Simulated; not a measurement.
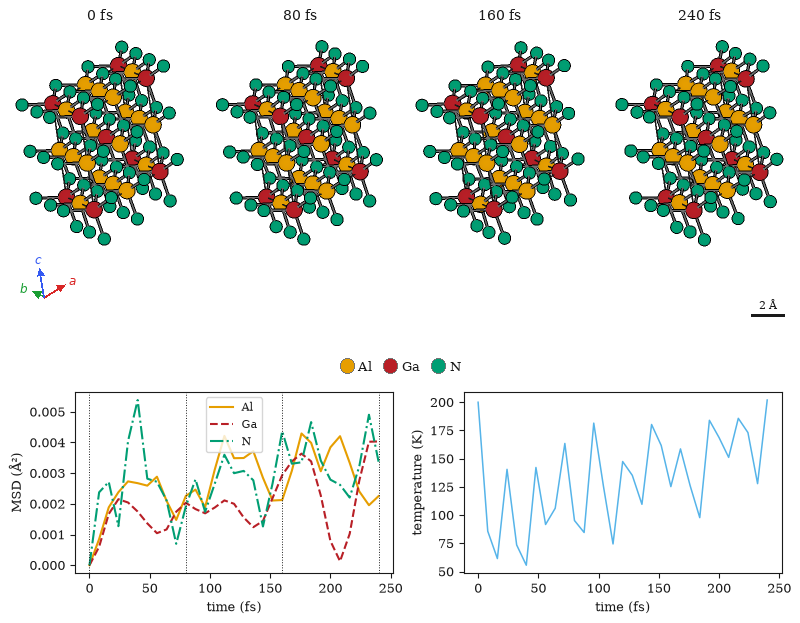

Molecular dynamics of a 16-atom cell of Al₃GaN₄ (set up in P-43m), 240 fs long. Frames and the history of the run. The picture is a ball-and-stick view of the reduced simulation cell, seen slightly off an axis. Bonds to atoms that aren't drawn are left out. Lengths and directions refer to the drawn axes.

All numbers below come from an electronic-structure code, DFT PBE, scalar-relativistic, plane waves, PAW. Run with plane-wave cutoff 420 eV; k-point mesh 2 × 2 × 2; Fermi-Dirac smearing 0.02 eV; Nosé-Hoover thermostat (NVT); set temperature 200 K; time step 8 fs.

Q: What do the frames and curves show?

A: Over the second half the temperature averages 152 K (spread ±29 K). The potential energy in the second half lies on average 22.0 meV per atom above the first frame. The mean pressure there is 5.7 GPa. Root-mean-square distances from the starting positions over the second half, with the common drift of all atoms taken out: N 0.06 Å, Al 0.06 Å, Ga 0.05 Å. That is small against the typical shortest distance between atoms in the first frame, about 1.9 Å: the atoms vibrate about their sites and the arrangement holds. The conserved quantity moves between 0 and 6.8 meV per atom from its start, in jumps that begin near 0 fs. That is too much for reliable dynamics. The time step of 8 fs is long for the fastest vibrations here (lightest element nitrogen).

The PBE dynamics run behind this (16 atoms in its input) needed 40 s of wall time on 4 threads (processor not recorded). The command was `dft run input.yaml --threads 4 --pin off --max-ram 5120MiB --backend cpu --events-out ev --progress --plain --runs-dir out`. The program was a development build.
